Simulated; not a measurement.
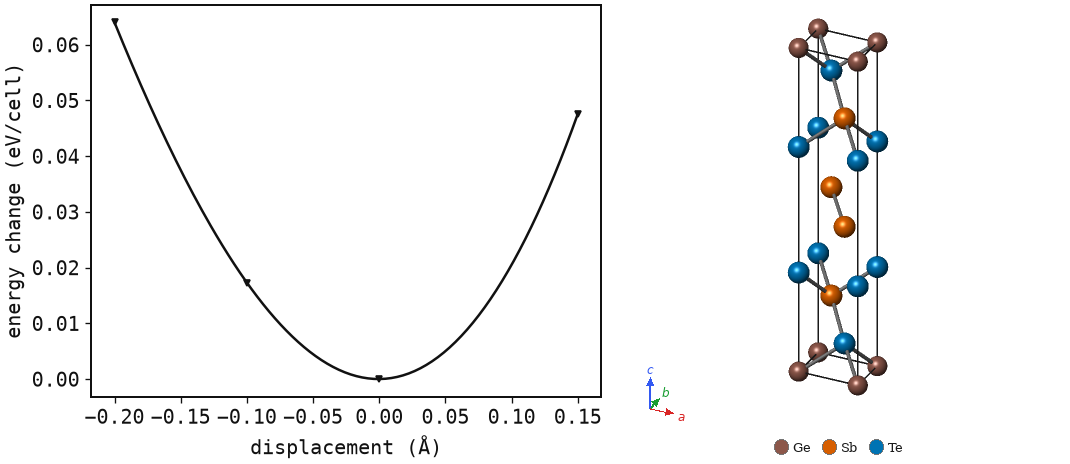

The plot gives the computed energy change against displacement for GeSb₄Te₄, space group P-3m1 (No. 164). The cell is drawn beside the plot.

Structure:
```xyz
9
Lattice="4.3300 0.0000 0.0000 -2.1650 3.7499 0.0000 0.0000 0.0000 17.6486" Properties=species:S:1:pos:R:3 pbc="T T T"
Ge    0.0000    0.0000    0.0000
Sb    0.0000    2.4999    9.6026
Sb    2.1650    1.2500    8.0460
Sb    2.1650    1.2500   13.9560
Sb    0.0000    2.4999    3.6926
Te    0.0000    2.4999   15.9635
Te    2.1650    1.2500    1.6851
Te    0.0000    0.0000   12.2475
Te    0.0000    0.0000    5.4011
```

Calculation: one atom of a crystal moved along a line, all else fixed, by plane-wave density functional theory with PAW datasets, free energies less that of the undisturbed cell; scalar-relativistic. Level: PBE, no spin polarisation.

- wave cutoff: 420 eV
- k mesh: 12×12×2
- occupations: Gaussian
- smearing width: 0.03 eV
- k shift: (0, 0, 0) (mesh steps)
- start: relaxed
- moved atom: 8
- direction: (0, −0.8256, 0.5642) (Cartesian unit vector)

### Is the starting structure at a minimum along this coordinate?

Yes: the energy rises on both sides of the starting structure, which is therefore a minimum along this path.

Cost: 4 of the runs behind this (PBE single point; inputs of 9 atoms) took 59 s to 3.3 min of wall time each, on 2 threads of Intel Xeon at 2.5 GHz (Skylake/Cascade Lake). Launch command: `dft run input.yaml --threads 2 --pin off --max-ram 5120MiB --backend cpu --events-out ev --progress --plain --runs-dir out`. The hosts were shared, so the times are rough. The program was a development build.
